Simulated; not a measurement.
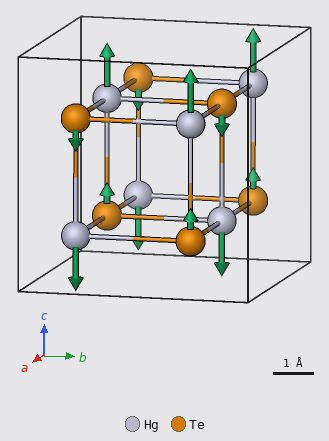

Phonons of a crystal of HgTe, space group Cmcm (No. 63), at the zone centre. The optical levels lie at 27 (×2), 42, 91, 92, 92, 107 (×2), 128 cm⁻¹. One mode is drawn. The green arrows are the displacements of the atoms (eigenvector over the root of the mass), of arbitrary overall length and sign. Style: ball-and-stick. Shown: the conventional cell (2 times the calculation's cell), slightly off an axis. Lengths and directions refer to the drawn axes.

The calculation used DFT PBEsol, scalar-relativistic, plane waves, PAW. (plane-wave cutoff 420 eV; k-point mesh 12 × 12 × 8; occupations gaussian; smearing width 0.15 eV; no spin polarisation)

To which level does it belong?

The level at 42 cm⁻¹. This is the B₃g mode, optical level 2 of 7, counted from below, Raman-active by symmetry. All motion is along c; atoms of one kind move against one another, with no net shift of any sublattice; it mainly bends the Hg–Te bonds; the kinetic energy is shared as Hg 87 %, Te 13 %.

The PBEsol phonon run behind this took 2.7 min on 2 threads of Intel Xeon 6975P-C (Granite Rapids), with a peak memory of 1.6 GiB. The command was `dft run input.yaml --threads 2 --pin off --max-ram 5120MiB --backend cpu --events-out ev --progress --plain --runs-dir out`. The host was shared, so the time is rough. The program was a development build.
